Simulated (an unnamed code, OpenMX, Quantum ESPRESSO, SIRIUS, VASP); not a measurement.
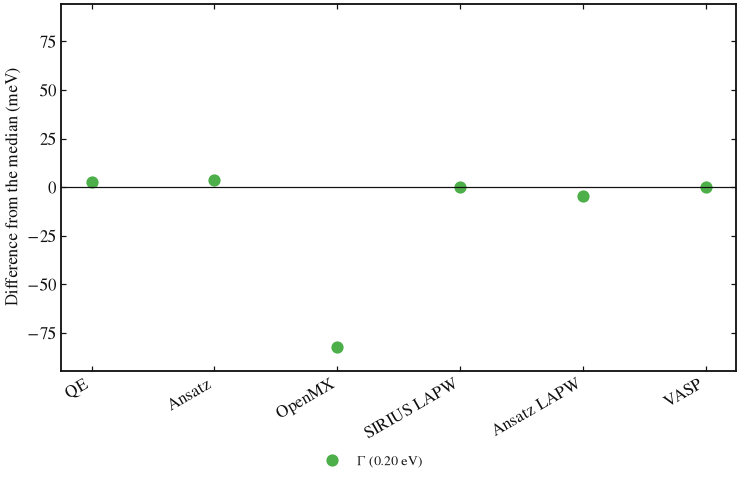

Lowest conduction level at Γ, counted from the valence-band top at Γ, for TlBiSe2, space group R-3m (No. 166), 4 atoms in the primitive cell; a = 4.282 Å, c = 22.755 Å (hexagonal axes). Six runs by five programs used PBE (no spin polarisation, no spin-orbit coupling) on the same cell and 7×7×7 k mesh. The plot shows each result less the median of the plane-wave and all-electron runs, which the legend gives.

**What spread should one expect between these programs?**

The plane-wave and all-electron programs (VASP, Quantum ESPRESSO, SIRIUS LAPW, the unnamed code and unnamed-code LAPW) agree within 9 meV at this point; their potentials differ as well, also in the shells treated as valence. OpenMX departs by −82 meV (at Γ).

| program | kind | valence electrons | Γ (eV) |
| --- | --- | --- | --- |
| Quantum ESPRESSO | plane waves | 40 | 0.206 |
| unnamed code | plane waves | 92 | 0.208 |
| OpenMX | local basis | 46 | 0.122 |
| SIRIUS LAPW | all-electron | – | 0.204 |
| unnamed-code LAPW | all-electron | – | 0.199 |
| VASP | plane waves | 40 | 0.204 |

Settings. SSSP 1.3 efficiency PBE, 748 eV cutoff, Fermi-Dirac smearing of 0.05 eV (Quantum ESPRESSO). PseudoDojo stringent (PBE files), 1415 eV cutoff, Fermi-Dirac smearing of 0.05 eV (unnamed code). OpenMX 2013 PBE set, Bi8.0-s3p2d2f1, Tl8.0-s3p2d2f1, Se7.0-s3p2d2, grid cutoff 500 Ry, Fermi-Dirac smearing of 0.05 eV (OpenMX 3.8.5). all-electron FP-LAPW, Fermi-Dirac smearing of 0.05 eV (SIRIUS 7.12.0). all-electron LAPW, Fermi-Dirac smearing of 0.05 eV (unnamed code). VASP PAW PBE potentials, release 64 (Bi_d, Tl_d, Se), 520 eV cutoff, Fermi-Dirac smearing of 0.05 eV (VASP).

Spin-orbit coupling is left out, which matters for Bi, Tl and Se and can close so small a gap. With spin-orbit coupling the bands at Γ invert, which makes this a topological insulator. The cell comes from a database of computed structures, and whether it is the stable form of this composition wasn't checked. OpenMX: the basis of atomic orbitals isn't converged, which shifts gaps and empty levels.

Wall time of the runs with 4 atoms in the input: PBE band structure in the unnamed code, 75 s on 2 threads; PBE single point in the unnamed code, 77 s on 2 threads. The hosts were shared with other jobs. The unnamed code was a development build. Quantum ESPRESSO was version 7.5.
